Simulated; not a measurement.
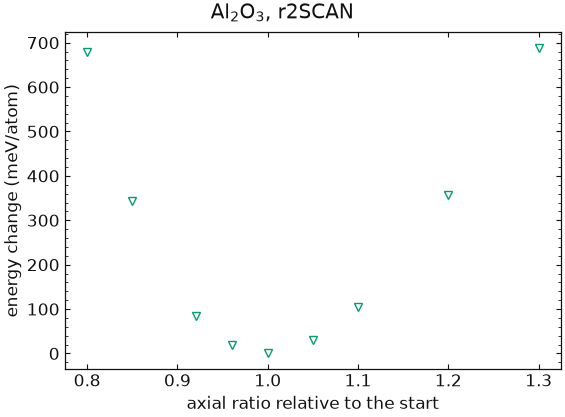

Plotted: energy change against relative axial ratio for Al₂O₃, space group P-3m1 (No. 164).

Structure:
```yaml
crystal:
  lattice:
    - [3.01748, 0.00000, 0.00000]
    - [-1.50874, 2.61322, 0.00000]
    - [0.00000, 0.00000, 7.57464]
  atoms:
    - { symbol: Al, position: [0.00000, 0.00000, 0.27795] }
    - { symbol: Al, position: [0.00000, 0.00000, 0.72205] }
    - { symbol: O, position: [0.33333, 0.66667, 0.19945] }
    - { symbol: O, position: [0.66667, 0.33333, 0.80055] }
    - { symbol: O, position: [0.00000, 0.00000, 0.50000] }
```

Method: deformation of a crystal at fixed volume, lengths along the axis scaled against those across it, fractional coordinates fixed, by plane-wave density functional theory with PAW datasets, free energies less that of the undisturbed cell, pressure positive in compression; scalar-relativistic. Level: r2SCAN, no spin polarisation.

wave cutoff 500 eV; k mesh 12×12×4; occupations Gaussian; smearing width 0.05 eV; k shift (0, 0, 0) (mesh steps); start as given; path axial; axis direction (0, 0, 1) (Cartesian unit vector).

From this curve and the settings, what does the calculation give for the pressure and gap on the k mesh at the same points?

The pressure goes from 16.0 GPa at relative axial ratio 0.80 to 3.8 GPa at 1.30, not monotonically, with a low of −6.2 GPa at 1.05, and changes sign near 0.91 and 1.24. The gap on the k mesh is zero at relative axial ratio 1.30 and open elsewhere, at most 4.017 eV at 0.85.

```
axial ratio relative to the start  pressure (GPa)  gap on the k mesh (eV)
                             0.80            16.0                   3.632
                             0.85             6.7                   4.017
                             0.92            -1.3                   3.808
                             0.96            -4.0                   3.392
                             1.00            -5.5                   2.957
                             1.05            -6.2                   2.393
                             1.10            -5.7                   1.812
                             1.20            -2.3                   0.639
                             1.30             3.8                   0.000
```

Limits of the calculation: gap closes along the scan on a mesh chosen for the insulator; reference crystal is not relaxed; the atomic fractions, and in a volume scan the shape, are frozen while scaling, which makes layered, chain and framework solids too stiff.

Timing: 9 of the runs behind this (r2SCAN single point; inputs of 5 atoms) took 5.3 to 11 s of wall time each (median 7.3 s), on one thread of virtual AMD Turin (Zen 5). Launch command: `dft run input.yaml --threads 1 --pin off --max-ram 2560MiB --backend cpu --events-out ev --progress --plain --runs-dir out`. The hosts were shared with other jobs. The program was a development build.
